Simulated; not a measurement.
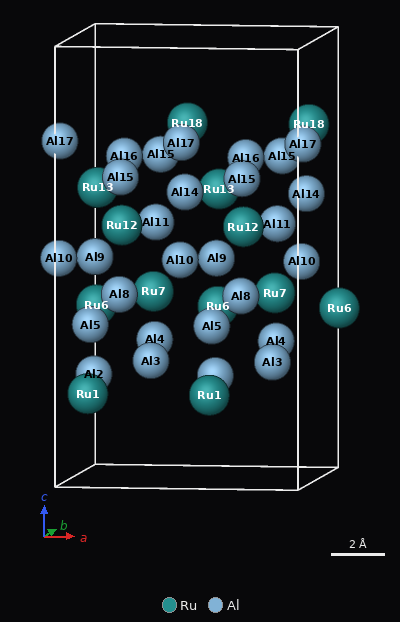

The input geometry (spheres-only view of the 2 × 1 repeat of the cell, with the vacuum cut short, seen slightly off an axis; atoms are numbered from 1 in the order of the input). An atom can appear more than once, as a periodic image.

# Al$_{2}$Ru: single-point calculation

Al$_{2}$Ru (slab, 18 atoms in the cell), computed with DFT PBE, scalar-relativistic, plane waves, PAW, no spin polarisation.

The structure derives from a Materials Project entry. It belongs to a series of runs on one base structure; here: (1 1 1) slab cut from the bulk. Figures and captions count atoms from 1; the log counts them from 0 in places.

**Output**
```
Engine: dft, x86_64-unknown-linux-gnu
Pseudopotentials: kind: paw
Pseudopotential: Ru, paw, valence charge 16, recommended cutoff 420 eV (normal), Ru.paw
Pseudopotential: Al, paw, valence charge 3, recommended cutoff 420 eV (normal), Al.paw
Functional definition: PBE
  parameter kappa = 0.804
  parameter beta = 0.06672455060314922
  exchange = pbe_x(kappa = kappa, mu = beta*pi^2/3)
  correlation = pbe_c(beta = beta)
Crystal: 18 atoms, lattice volume = 572.794 Å³
Basis set: ecut = 420 eV, 11181 PW (Γ), exchange–correlation on 64×72×360 points (8 copies of the dense FFT grid, shifted against one another)
Bands: 84, of which v1, the nominal top of the filled ones, is band 66 counted from 1 (65 counted from 0)
Symmetry: 1 space group operations
k-points: 29 of 56 (time reversal used)
Non-local potential: Ru, projectors of the file, l = 0: 3, l = 1: 2, l = 2: 2, l = 3: 1
Non-local potential: Al, projectors of the file, l = 0: 2, l = 1: 2, l = 2: 1
PAW form: soft (Blöchl's): semilocal exchange-correlation on the pseudo side does not see the compensation charge
PAW one-centre angular grid: Ru, 590 points (default); XC on 64 Gauss nodes
PAW one-centre angular grid: Al, 110 points (default); XC on 64 Gauss nodes
Initial density: superposition of atomic densities (neutral atoms: chi_scale 0, normalization atom), corrected by the library's trained network
Initial wavefunctions: pseudopotential atomic-orbital guess
Functional: x = pbe(κ = 0.804, μ = 0.2195149727645171), c = pbe(β = 0.06672455060314922)
SCF iter   1: F=—  HF=-41726.722023 eV  |F-HF|=—  |Δ(HF+E_count)|=         —  Δρ=4.41e-3  dr2=3.20e-1  ethr=1.77e-3  p=-0.000 e·Å  D=-1.81e-12 V/Å  ΔV_dip=0.00 eV  dr2_dipole=2.14e-8  V_vac-E_F(+/−)=4.23/4.23 eV  ⟨swp⟩=9.0  Hψ=12233  notcnv=0  defer=51
efield: sawtooth ramp at fractional position 0.9800 (placed from the atoms, in the widest stretch of the axis that holds none; the zero of the levels goes with the place), width 0.0400; the density the first Hamiltonian is built on has a dipole p = -0.000 e·Å; the dipole correction subtracts the counter field D = -1.81e-12 V/Å, which shifts the + side's vacuum level by +0.00 eV against the − side's; the planar-averaged density in the ramp window peaks in size at 3.5e-6 e/Å³
preconditioner: auto → LDOS  [metal: Δε(μ)=0.034 eV  Ē_g=5.555 eV  σ=0.050 eV  W_gap=0.35  n_scr=96 (ndim 8)  ℏωp=14.2 eV  f_vac=0.468  D(μ)=5.64/eV (n_scr^D=16)  β→1.0]
SCF iter   2: F=—  HF=-41726.716548 eV  |F-HF|=—  |Δ(HF+E_count)|=   5.48e-3  Δρ=3.18e-3  dr2=1.34e-1  ethr=2.43e-4  p=0.000 e·Å  D=3.45e-6 V/Å  ΔV_dip=-0.00 eV  dr2_dipole=3.93e-7  V_vac-E_F(+/−)=4.07/4.07 eV  ⟨swp⟩=2.3  Hψ=3635  notcnv=0  defer=305
SCF iter   3: F=—  HF=-41726.706215 eV  |F-HF|=—  |Δ(HF+E_count)|=   1.03e-2  Δρ=1.27e-3  dr2=1.92e-2  ethr=1.01e-4  p=0.000 e·Å  D=9.64e-6 V/Å  ΔV_dip=-0.00 eV  dr2_dipole=7.20e-10  V_vac-E_F(+/−)=4.10/4.10 eV  ⟨swp⟩=2.0  Hψ=3346  notcnv=0  defer=305
SCF iter   4: F=—  HF=-41726.703967 eV  |F-HF|=—  |Δ(HF+E_count)|=   2.25e-3  Δρ=2.75e-4  dr2=8.11e-4  ethr=1.45e-5  p=0.000 e·Å  D=6.96e-6 V/Å  ΔV_dip=-0.00 eV  dr2_dipole=1.29e-9  V_vac-E_F(+/−)=4.08/4.08 eV  ⟨swp⟩=2.8  Hψ=3844  notcnv=0  defer=305
SCF iter   5: F=—  HF=-41726.703981 eV  |F-HF|=—  |Δ(HF+E_count)|=   1.40e-5  Δρ=1.14e-4  dr2=1.23e-4  ethr=6.14e-7  p=0.000 e·Å  D=1.81e-6 V/Å  ΔV_dip=-0.00 eV  dr2_dipole=5.36e-10  V_vac-E_F(+/−)=4.07/4.07 eV  ⟨swp⟩=2.9  Hψ=3904  notcnv=0  defer=305
SCF iter   6: F=—  HF=-41726.704003 eV  |F-HF|=—  |Δ(HF+E_count)|=   2.23e-5  Δρ=3.65e-5  dr2=1.09e-5  ethr=9.31e-8  p=0.000 e·Å  D=1.66e-6 V/Å  ΔV_dip=-0.00 eV  dr2_dipole=3.55e-13  V_vac-E_F(+/−)=4.07/4.07 eV  ⟨swp⟩=2.0  Hψ=3124  notcnv=0  defer=305
SCF iter   7: F=—  HF=-41726.704168 eV  |F-HF|=—  |Δ(HF+E_count)|=   1.65e-4  Δρ=1.60e-5  dr2=2.83e-6  ethr=8.24e-9  p=0.000 e·Å  D=3.84e-7 V/Å  ΔV_dip=-0.00 eV  dr2_dipole=2.14e-9  V_vac-E_F(+/−)=4.06/4.06 eV  ⟨swp⟩=2.6  Hψ=4383  notcnv=0  defer=305
SCF iter   8: F=—  HF=-41726.704169 eV  |F-HF|=—  |Δ(HF+E_count)|=   2.87e-7  Δρ=5.13e-6  dr2=2.47e-7  ethr=2.14e-9  p=0.000 e·Å  D=8.69e-8 V/Å  ΔV_dip=-0.00 eV  dr2_dipole=2.73e-10  V_vac-E_F(+/−)=4.06/4.06 eV  ⟨swp⟩=2.1  Hψ=3382  notcnv=0  defer=305
SCF iter   9: F=—  HF=-41726.704169 eV  |F-HF|=—  |Δ(HF+E_count)|=   2.66e-7  Δρ=2.48e-6  dr2=1.00e-7  ethr=7.58e-11  p=0.000 e·Å  D=3.16e-8 V/Å  ΔV_dip=-0.00 eV  dr2_dipole=1.16e-10  V_vac-E_F(+/−)=4.06/4.06 eV  ⟨swp⟩=25.1  Hψ=23134  notcnv=0
SCF iter  10: F=-41726.704169 eV  HF=-41726.704169 eV  |F-HF|=4.83e-8  |Δ(HF+E_count)|=   1.24e-7  Δρ=1.03e-6  dr2=9.06e-9  ethr=7.58e-11  p=0.000 e·Å  D=3.78e-8 V/Å  ΔV_dip=-0.00 eV  dr2_dipole=3.40e-11  V_vac-E_F(+/−)=4.06/4.06 eV  ⟨swp⟩=11.3  Hψ=17004  notcnv=0
SCF 1 converged in 10 iterations: F = -41726.704169 eV  dr2 = 9.06e-9
  greatest PAW one-centre occupation: 0.999 electrons in one spin orbital (limit 2), on the Ru atom at site 0 (counted from 0), in its partial waves of l = 0
```

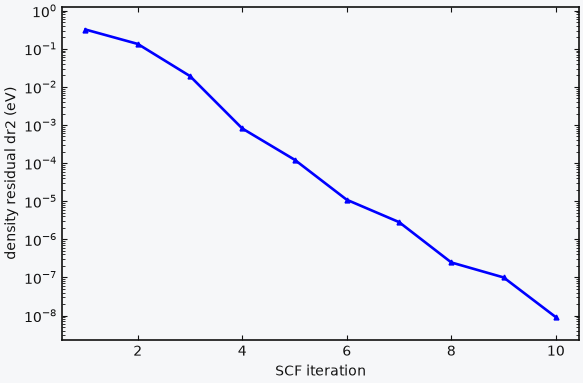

Convergence of the self-consistent field: density residual dr2 against the SCF iteration. The residual falls at every step.

```
WARN: The output density's exchange-correlation potential varies sharply where the density is thin. Do not read a vacuum level from v_tot or v_xc, or from such a field of the output density. On a cell that repeats whose density bears no net charge and no dipole along the vacuum's axis use v_es (v_loc + v_h of the components); under efield.dipole_correction with no amplitude use v_es + v_field, which holds any external_charges[].barrier, or the levels of the report's work_function block, which leave it out; under a non-zero efield.amplitude the vacuum is tilted and has no level; on a cell that repeats and bears such a dipole with no correction it is tilted too, and efield.dipole_correction with no amplitude gives each side of its ramp a level where efield: is served; in a cell that repeats whose density bears a net charge (total_charge, or a fill off its count) it is curved and has none; of a slab under crystal.periodic whose density bears no net charge use v_es, which has a level on each side, short of where the two are joined; of another it falls or rises all the way out and has none; of a slab beside external_charges read slab_vacuum_level instead, which it has where they leave it neutral. The grid or the basis barely resolves most such structure, and the values can differ between equally converged runs; as a rule a tighter scf.convergence.dr2_threshold does not remove it. Where the density itself ripples (under the LDA too) a higher basis.ecutwfc lessens it. The files hold the spikes' plane waves up to the density's cutoff. Files: v_tot_of_output_density and the like, and their columns of v_z.tsv (output.write_potential); v_xc_of_output_density and the like, and their columns of v_comp_z.tsv (output.write_potential_components). Measured: with its Gaussian average of σ = 0.25 Å subtracted twice, the exchange-correlation potential is over 0.1 eV at 44 of the grid points where the equally averaged density (valence and model cores) is under 1e-3 e/Å³, and 0.308 eV at the most among them, at an averaged density of 2.8e-8 e/Å³. The input density's (outcome.potential() and, of a run that writes arrays, v_tot and v_xc) is over 0.1 eV, so measured, at 36 points of its own thin density, 0.145 eV at the most. See output.write_potential in the manual, Limitations
SCF converged after 10 iterations
Free energy (F): -41726.704169 eV
Harris-Foulkes:  -41726.704169 eV  (|F-HF|=4.83e-8)
Internal energy: -41726.695849 eV  (E = F + TS)
E sigma→0 (E₀):  -41726.700009 eV
Entropy (-TS):   -0.008320 eV (-0.462 meV/atom)
Fermi energy:    3.855497 eV
Dipole field:    D = -0.000005 V/Å  (p = -0.000015 e·Å, saw-weighted, corrected)
Work function:   Φ+ = 4.0626 eV   Φ− = 4.0624 eV
Levels:          The Fermi level and band energies are counted from a zero that moves with the ramp; work functions are not
--- Per-component energies (eV) ---
  E_band       = -2175.058755
  E_kinetic    = 3380.182895
  E_local      = -100370.293553  (includes V_loc(G=0)·N_el)
  E_nonlocal   = 2192.564284
  E_hartree    = 47895.477499
  E_xc         = -1621.935477
  E_vxc        = -1784.457795  (∫ρ·V_xc dr)
  E_paw        = -26380.062226  (= ΣΔE_a)
  E_vpaw       = -1383.987675  (= ΣTr[D̂ρ^β])
  E_aug_tail   = -0.001113  (compensation charges beyond the density's cutoff)
  E_efield     = 0.000000  (sawtooth field / dipole correction)
  E_vefield    = 0.000000  (∫n·V_field dr)
  E_ewald      = 33177.371842
  E_smearing   = -0.008320  (= −TS)
  E_closure    = 0.000000  (closes the sum)
  Σ components = -41726.704169   (vs F -41726.704169, Δ=0.00e0)
--- Forces (eV/Å), atoms counted from 1 ---
  atom   1  Ru     0.06508884     0.17373960     2.59966931
  atom   2  Al     0.16190923     0.14446560    -0.80598620
  atom   3  Al     0.09746415    -0.63778399    -1.40870346
  atom   4  Al    -0.27889420     0.68243847    -0.11054008
  atom   5  Al    -0.01725409    -0.21595563    -0.53881610
  atom   6  Ru    -0.04149850    -0.04333788     0.49504060
  atom   7  Ru     0.02467718    -0.04519829    -0.07731673
  atom   8  Al    -0.00477489    -0.02829810    -0.05172654
  atom   9  Al    -0.01326682     0.05909837    -0.02909960
  atom  10  Al     0.01326687    -0.05909814     0.02909699
  atom  11  Al     0.00477477     0.02829688     0.05172626
  atom  12  Ru    -0.02467644     0.04519848     0.07731873
  atom  13  Ru     0.04149813     0.04333699    -0.49503636
  atom  14  Al     0.01725300     0.21595573     0.53881838
  atom  15  Al     0.27889381    -0.68243643     0.11054080
  atom  16  Al    -0.09746237     0.63778197     1.40870324
  atom  17  Al    -0.16190892    -0.14446503     0.80598397
  atom  18  Ru    -0.06508873    -0.17374061    -2.59967371
  max |Σ_I F_I| component: 2.00e-6 eV/Å
--- Stress (GPa, compression-positive) ---
       -1.767175       0.135905      -0.216412
        0.135905      -1.092835      -0.432021
       -0.216413      -0.432021      -1.732386
  P = ⅓ Tr σ = -1.5308 GPa (-15.308 kbar)
--- Band table (eV; the first three rows and the last of 29) ---
  k-point 0: bands = ["-68.7551", "-68.7523", "-68.6141", "-68.6141", "-67.9574", "-67.9574", "-38.8656", "-38.8378", "-38.7916", "-38.7774", "-38.7562", "-38.7522", "-38.6929", "-38.6927", "-38.6402", "-38.6401", "-38.6250", "-38.6246", "-38.0734", "-38.0734", "-38.0191", "-38.0191", "-37.9205", "-37.9205", "-6.7681", "-5.9032", "-4.8006", "-3.1149", "-2.4301", "-2.2569", "-1.8165", "-0.9568", "-0.7576", "-0.6829", "-0.4533", "-0.3861", "-0.2145", "-0.1012", "0.0241", "0.1180", "0.3109", "0.3690", "0.7106", "0.8189", "0.8826", "0.8967", "1.0096", "1.3920", "1.4633", "1.5697", "1.5724", "1.6747", "1.7122", "1.7523", "2.1460", "2.1950", "2.2577", "2.3061", "2.5150", "2.6246", "2.6849", "2.8443", "3.0044", "3.6872", "3.6934", "3.8538", "3.8898", "4.2919", "4.3426", "4.5047", "4.6446", "4.8759", "5.3888", "5.4538", "5.6172", "5.8557", "6.0331", "6.2087", "6.5113", "6.9094", "7.0196", "7.3569", "7.4544", "7.6229"]
  k-point 1: bands = ["-68.7551", "-68.7522", "-68.6141", "-68.6141", "-67.9574", "-67.9574", "-38.8654", "-38.8368", "-38.7905", "-38.7773", "-38.7565", "-38.7525", "-38.6944", "-38.6940", "-38.6404", "-38.6402", "-38.6247", "-38.6243", "-38.0734", "-38.0734", "-38.0193", "-38.0193", "-37.9205", "-37.9205", "-6.6324", "-5.7736", "-4.6989", "-3.1599", "-2.6902", "-2.4412", "-1.6095", "-1.4803", "-1.2306", "-0.7655", "-0.7406", "-0.2540", "0.0182", "0.0367", "0.2104", "0.2958", "0.4136", "0.5067", "0.6529", "0.7109", "0.9054", "0.9870", "1.1446", "1.3317", "1.3820", "1.5255", "1.5815", "1.6327", "1.8019", "1.9748", "2.0887", "2.1008", "2.2228", "2.4294", "2.4705", "2.6259", "2.7064", "2.7261", "2.9484", "3.3442", "3.4034", "3.9305", "4.0832", "4.3501", "4.3885", "4.7067", "4.8131", "4.9195", "5.2816", "5.3997", "5.6383", "5.8562", "5.8563", "6.2028", "6.6010", "7.0220", "7.2038", "7.3137", "7.6570", "7.7770"]
  k-point 2: bands = ["-68.7550", "-68.7522", "-68.6142", "-68.6142", "-67.9574", "-67.9574", "-38.8647", "-38.8346", "-38.7878", "-38.7770", "-38.7573", "-38.7533", "-38.6979", "-38.6971", "-38.6406", "-38.6404", "-38.6239", "-38.6236", "-38.0734", "-38.0734", "-38.0195", "-38.0195", "-37.9205", "-37.9205", "-6.2329", "-5.3940", "-4.4160", "-3.8081", "-3.0898", "-2.7108", "-2.1744", "-1.5494", "-1.2839", "-0.9962", "-0.6937", "-0.2326", "0.0192", "0.0611", "0.1512", "0.4500", "0.4814", "0.5821", "0.6394", "0.8394", "1.0190", "1.0593", "1.2615", "1.3619", "1.3962", "1.4787", "1.6654", "1.7088", "1.7962", "1.8980", "2.0246", "2.0939", "2.2520", "2.4205", "2.4445", "2.5358", "2.5810", "2.6851", "2.7709", "2.8613", "3.0791", "4.1470", "4.3010", "4.3984", "4.6404", "4.7829", "4.8905", "4.9741", "5.2723", "5.5164", "5.5912", "6.0426", "6.2696", "6.3856", "6.8308", "7.0121", "7.1966", "7.4543", "7.6060", "7.8423"]
  k-point 28: bands = ["-68.7549", "-68.7521", "-68.6142", "-68.6142", "-67.9574", "-67.9574", "-38.8661", "-38.8379", "-38.7955", "-38.7833", "-38.7599", "-38.7552", "-38.6876", "-38.6872", "-38.6397", "-38.6396", "-38.6253", "-38.6248", "-38.0734", "-38.0734", "-38.0196", "-38.0196", "-37.9212", "-37.9212", "-4.5949", "-3.9989", "-3.7494", "-3.4239", "-3.2283", "-3.0092", "-2.6593", "-2.5181", "-2.2819", "-2.0158", "-1.4748", "-0.7401", "-0.5657", "-0.3073", "-0.1899", "0.0262", "0.2812", "0.5824", "0.7084", "0.8491", "0.9948", "1.1139", "1.1937", "1.2493", "1.3899", "1.4718", "1.5245", "1.6439", "1.7456", "1.8424", "1.9842", "2.2403", "2.2952", "2.3778", "2.4906", "2.5360", "2.7010", "2.7386", "2.8724", "2.8886", "2.9707", "3.3925", "3.4047", "3.8530", "3.9144", "4.2598", "4.5241", "4.6501", "5.0656", "5.1582", "5.7610", "5.9427", "6.5671", "7.1078", "7.5481", "7.6341", "7.9227", "8.0632", "8.3907", "8.4305"]
```

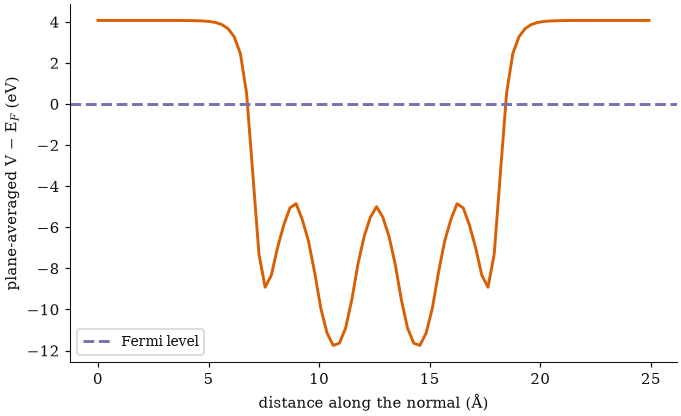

Plane average of the electrostatic potential energy of an electron across the cell, from the Fermi level. The vacuum level lies 4.06 eV above the Fermi level.

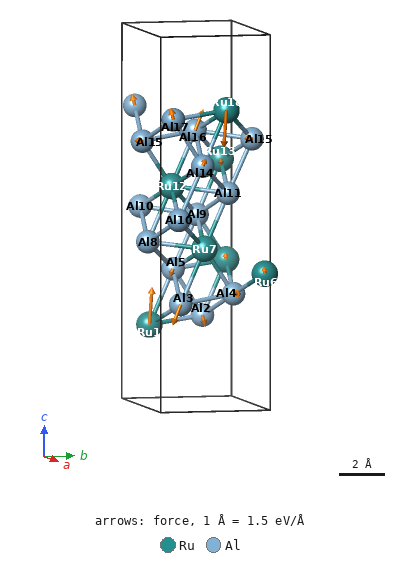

Forces on the atoms as orange arrows (ball-and-stick view of the cell of the calculation, with the vacuum cut short, seen slightly off an axis; atoms are numbered from 1 in the order of the input); the smallest are left out. The largest act on Ru1, Ru18 (2.61 eV/Å); Al3, Al16 (1.55 eV/Å); Al2, Al17 (0.83 eV/Å). The geometry is not a stationary point of this energy.

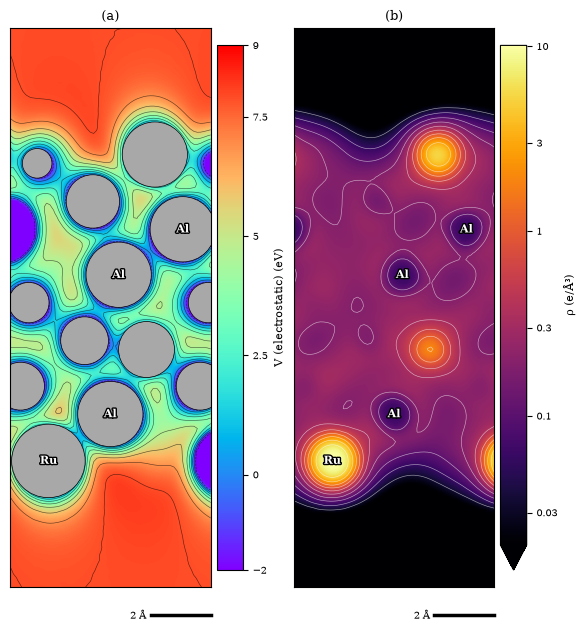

(a) electrostatic potential energy of an electron; (b) valence charge density (pseudo) on the (110) plane of the calculation cell, a cut from vacuum to vacuum. Grey discs, where drawn, cover atomic cores. Atoms in the plane: Ru and Al. Al–Ru (2.59 Å): the density is about 0.39 e/Å³ at the midpoint. Al–Al (2.61 Å): ρ is about 0.25 e/Å³ halfway. The density dies away to nearly zero in the vacuum. In a PAW calculation such maps are meaningful between the atoms, not at the nuclei.

The run was set up as follows.

**Input**
```yaml
crystal:
  lattice:
    - [4.6715837674, 0.0, 0.0]
    - [1.2014065475, 4.8667439522, 0.0]
    - [0.0, 0.0, 25.1939281351]
  atoms:
    - { symbol: Ru, position: [0.2119053692, 0.1760210686, 0.2976907753] }
    - { symbol: Al, position: [0.0873680293, 0.7038365045, 0.3093160764] }
    - { symbol: Al, position: [0.6933207139, 0.2918470388, 0.3460995718] }
    - { symbol: Al, position: [0.5483480784, 0.8242267014, 0.3596324651] }
    - { symbol: Al, position: [0.154300763, 0.4122372357, 0.3964159605] }
    - { symbol: Ru, position: [0.0297634231, 0.9400526715, 0.4080412615] }
    - { symbol: Ru, position: [0.6357161077, 0.5280632058, 0.4448247569] }
    - { symbol: Al, position: [0.5111787678, 0.0558786417, 0.456450058] }
    - { symbol: Al, position: [0.1171314524, 0.643889176, 0.4932335534] }
    - { symbol: Al, position: [0.9721588169, 0.1762688386, 0.5067664466] }
    - { symbol: Al, position: [0.5781115015, 0.7642793729, 0.543549942] }
    - { symbol: Ru, position: [0.4535741615, 0.2920948088, 0.5551752431] }
    - { symbol: Ru, position: [0.0595268462, 0.8801053431, 0.5919587385] }
    - { symbol: Al, position: [0.9349895062, 0.4079207789, 0.6035840395] }
    - { symbol: Al, position: [0.5409421908, 0.9959313132, 0.6403675349] }
    - { symbol: Al, position: [0.3959695553, 0.5283109758, 0.6539004282] }
    - { symbol: Al, position: [0.0019222399, 0.1163215101, 0.6906839236] }
    - { symbol: Ru, position: [0.8773849, 0.644136946, 0.7023092247] }
basis:
  ecutwfc: 420
kpoints:
  mp_grid: { grid: [8, 7, 1] }
hamiltonian:
  xc: pbe
scf:
  occupations: { method: gaussian, width: 0.05 }
output:
  forces: true
  stress: true
  eigenvalues: true
  write_density: true
  write_potential: true
  elf: true
  volumetric_format: npy
efield:
  axis: 3
  dipole_correction: true
  ramp_width: 0.04
```

Launched with:
```bash
dft run input.yaml --threads 2 --pin off --max-ram 5120MiB --backend cpu --events-out ev --progress --plain --runs-dir out
```

**Results in brief**

```tsv
quantity	value
outcome	converged
electrons treated	132
free energy	−41726.7042 eV
work function, top face	4.06 eV
work function, bottom face	4.06 eV
Fermi energy	3.855 eV
gap on the k-point mesh	none (metallic)
work function (upper face)	4.06 eV
largest force (length of the vector)	2.606 eV/Å
hardware	2 threads of Intel Xeon (Granite Rapids), 192 GiB of memory available, shared host
wall time	67 s (CPU time 2.2 min)
peak memory	1.5 GiB
```

**Remarks**

Warnings of the run: the exchange-correlation potential is rough where the density is thin.
